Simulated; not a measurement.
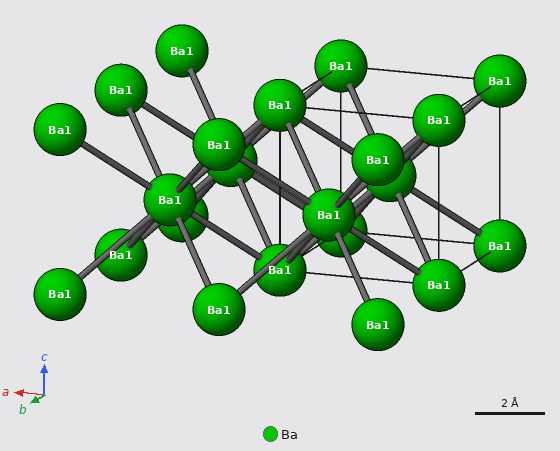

This is a symmetric starting cell of Ba. A ball-and-stick model of the conventional cell (2 times the calculation's cell), repeated 2 × 2 × 1 with one cell outlined, seen from a free direction. Lengths and directions refer to the drawn axes.

Level of theory: DFT r2SCAN, scalar-relativistic, plane waves, PAW. (plane-wave cutoff 500 eV; k-point mesh 12 × 12 × 12; occupations gaussian; smearing width 0.1 eV; no spin polarisation)

Now this is done to it. All lengths are scaled by −3.4 % (volume −9.7 %), the atoms keeping their fractional coordinates. No relaxation follows. The starting cell wasn't computed here and needn't be at equilibrium, so the pressure needn't be due to the change alone.

Input
```yaml
crystal:
  lattice:
    - [-2.416175, 2.416175, 2.416175]
    - [2.416175, -2.416175, 2.416175]
    - [2.416175, 2.416175, -2.416175]
  atoms:
    - { symbol: Ba, position: [0.0, 0.0, 0.0] }
basis:
  ecutwfc: 500
kpoints:
  mp_grid: { grid: [12, 12, 12] }
hamiltonian:
  xc: r2scan
scf:
  occupations: { method: gaussian, width: 0.1 }
output:
  forces: true
  stress: true
  eigenvalues: true
```

Launched with:
```bash
dft run input.yaml --threads 1 --pin off --max-ram 1331MiB --backend cpu --events-out ev --progress --plain --runs-dir out
```

**What is the effect?**

The pressure is 1.4 GPa (not all of it need come from the change, since the unchanged cell can be under pressure at this level too). All forces vanish by symmetry. Among the bonded contacts that change: Ba–Ba 5.000 → 4.832 Å, Ba–Ba 4.330 → 4.185 Å. The space group stays Im-3m (No. 229).

The changed structure in the same view:

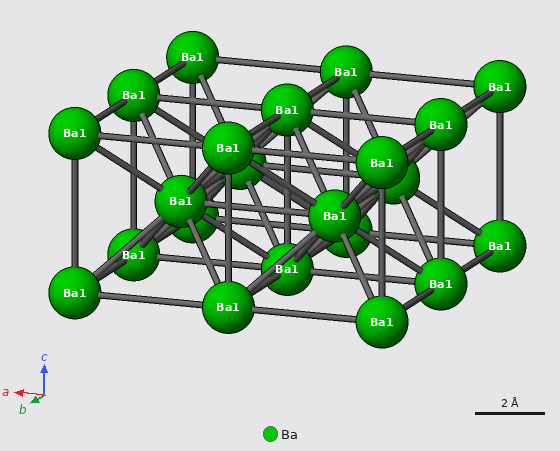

Cost: the r2SCAN single point behind this took 7.2 s on one thread (processor not recorded). The program was a development build.
